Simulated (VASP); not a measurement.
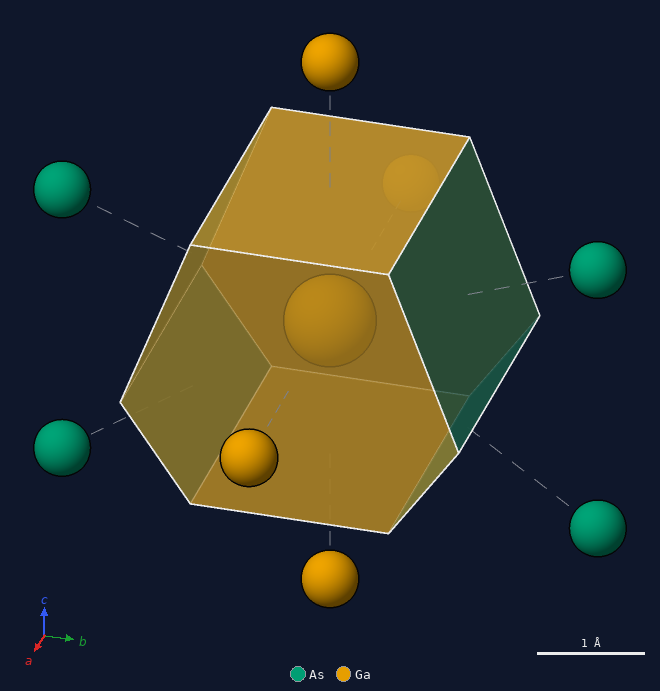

The polyhedron is the computed Voronoi (Dirichlet) cell of the central atom: each face lies in the plane that bisects the line to a neighbour. Central atom: Ga (1b) in GaAs; faces take the colour of the neighbour behind them. Source: a cell listed in the Materials Project, as set up for an electronic-structure calculation.

GaAs, space group Pmm2 (No. 25), a = 2.675 Å, b = 5.269 Å, c = 2.822 Å, α = 90.00°, β = 90.00°, γ = 90.00°

| site | Wyckoff | x | y | z |
| --- | --- | --- | --- | --- |
| As | 1a | 0.0000 | 0.0000 | 0.0006 |
| Ga | 1b | 0.0000 | 0.5000 | 0.6494 |

What is the volume of this Voronoi cell?

19.9 Å³, equal to the mean volume per atom.

How many faces does the cell have, and of which kinds?

8 faces, index ⟨0,6,0,2⟩: topologically a hexagonal prism.

Time and hardware: the PBE single point behind this (2 atoms in its input) took 18 s on one MPI rank of Intel Xeon 6975P-C (Granite Rapids). Launch command: `mpirun -np 1 vasp_std > vasp.out`. The host was shared, so the time is rough.
